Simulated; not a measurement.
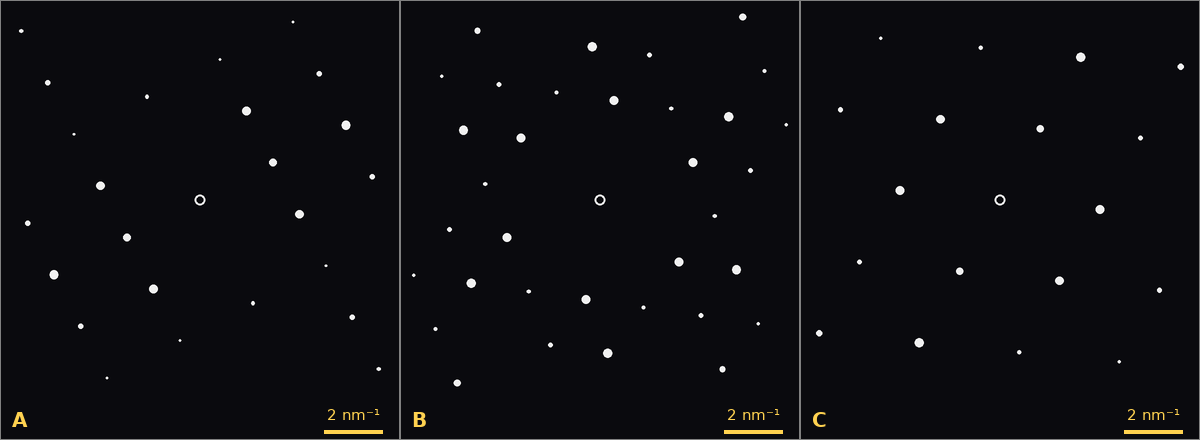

Kinematic zone-axis patterns, calculated for 300 keV electrons with B = 0.5 Å².

All three come from Ge, space group Ia-3 (No. 206), a = 6.97 Å. Structure: the end point of a relaxation with the program, DFT r2SCAN, scalar-relativistic, plane waves, PAW.

**Assign the zone axes [110], [111], [201] to A, B and C.**

A is [110]: rectangular net of 1 -1 0 (itself extinct) at d = 4.93 Å and 0 0 2 at d = 3.48 Å, at 90.0°. B is [111]: hexagonal net of 0 1 -1 (itself extinct) at d = 4.93 Å and -1 1 0 (itself extinct) at d = 4.93 Å, at 60.0°. C is [201]: centred rectangular net of 0 2 0 at d = 3.48 Å and 1 1 -2 at d = 2.84 Å, at 65.9°.

The r2SCAN cell relaxation behind this (8 atoms in its input) needed 95 s of wall time on one thread (processor not recorded). The program was a development build.
